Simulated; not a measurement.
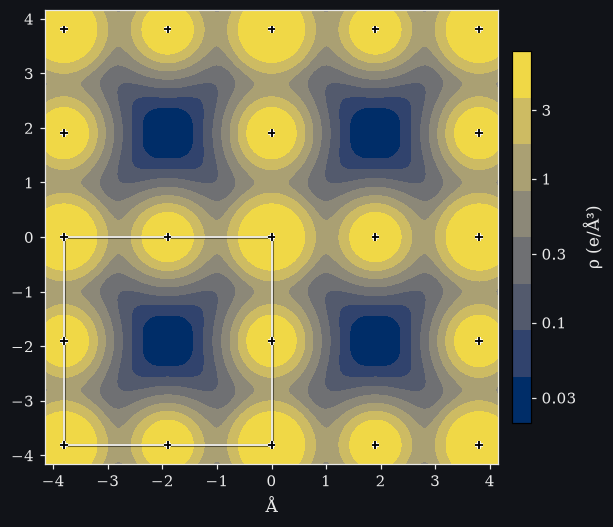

The valence pseudo-density on a plane through atoms (crosses mark nuclei in the plane).

Theory: DFT PBE, scalar-relativistic, plane waves, PAW.

Candidates:
A. Li3Ga2, a = 4.33 Å, b = 4.33 Å, c = 13.66 Å, α = 90.00°, β = 90.00°, γ = 120.00°. Space group R-3m; changed on purpose from its base cell (volume × 0.97, shape and atoms relaxed); computed without spin polarisation.
B. AlSbO4, a = 6.29 Å, b = 6.44 Å, c = 3.01 Å, α = 90.00°, β = 90.00°, γ = 90.00°. Space group Cmmm; a structure from a database of computed crystals, not necessarily the ambient phase; not relaxed (largest force 0.3 eV/Å); computed pressure about 9 GPa in this cell.
C. WO3, a = 3.81 Å, b = 3.81 Å, c = 3.81 Å, α = 90.00°, β = 90.00°, γ = 90.00°. Space group Pm-3m; a structure from a database of computed crystals, not necessarily the ambient phase; computed pressure about 4 GPa in this cell.

Question: Which candidate gave the map?

Answer: Candidate C: WO3 on the (001) plane of the conventional cell, which holds W and O. W–O (1.90 Å): the density is about 1.1 e/Å³ at the midpoint.

Wall times: PBE single point (2 runs, 4 to 6 atoms), 2.7 to 9.9 s each; PBE fixed-volume relaxation (5 atoms), 51 s. They ran on one thread of Arm Neoverse V2. The times give a sense of scale, and aren't a controlled comparison. The hosts were shared, and the program was a development build.
